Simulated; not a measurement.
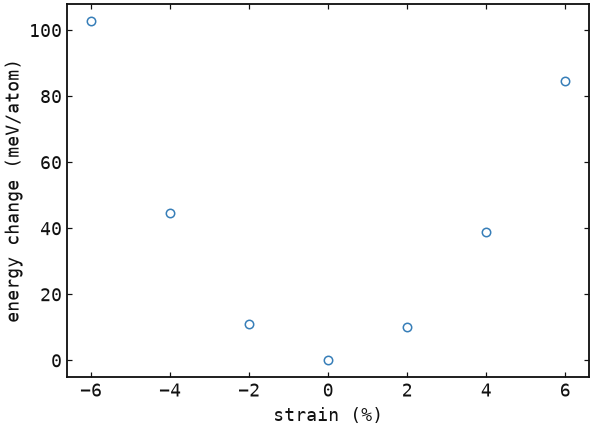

The figure shows the energy change against strain.

Calculation: energy, stress and cell of a relaxed crystal along a series of strains, atoms and what the cell freedom names relaxed within the symmetry; stress is positive in compression; plane waves with PAW datasets, Γ-centred k mesh; energies extrapolated to zero smearing. Level: PBE, no spin polarisation.

For which of these solids was it computed?
A. VRu, Pm-3m (No. 221), 13.6 Å³/atom, strain kind clamped c
B. Y₂C, R-3m (No. 166), 23.1 Å³/atom, strain kind biaxial ab
C. CaHg, Pm-3m (No. 221), 27.4 Å³/atom, strain kind shear ca

Answer. B, Y₂C: energy change from 0 meV/atom to 103 meV/atom. The others give: CaHg, energy change from 0.00 meV/atom to 31.42 meV/atom; VRu, energy change from 0.00 meV/atom to 12.91 meV/atom.

Wall time of the runs: PBE single point (14 runs, 2 to 9 atoms), 3.2 to 31 s each; PBE cell relaxation (6 runs, 9 atoms), 2.3 to 3.8 min each. They ran on one thread (processor not recorded). Each time covers all that its run computed. The program was a development build.
